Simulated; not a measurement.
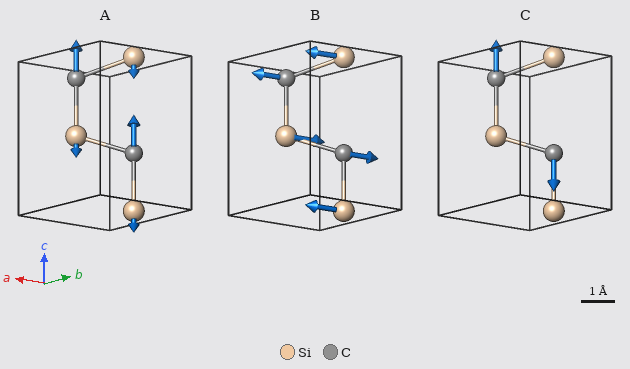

Modes of solid SiC, space group P6₃mc (No. 186), at the zone centre (one member of each degenerate set). Displacements are drawn as blue arrows; their common scale and sign are arbitrary. Style: ball-and-stick. Shown: the cell of the calculation, from a free direction.

Computed with DFT PBE, scalar-relativistic, plane waves, PAW.

Frequencies are those without the non-analytic (LO–TO) term.

### Which are infrared-active and which Raman-active?

A is A₁, infrared- and Raman-active by symmetry (749 cm⁻¹). B is E₂, Raman-active by symmetry (257 cm⁻¹). C is B₁, silent by symmetry (neither infrared- nor Raman-active) (815 cm⁻¹).

Run time: the PBE phonon run behind this took 13 s of wall time on 2 threads of Intel Xeon 6975P-C (Granite Rapids), with a peak memory of 0.5 GiB. The host was shared, so the time is rough. The program was a development build.
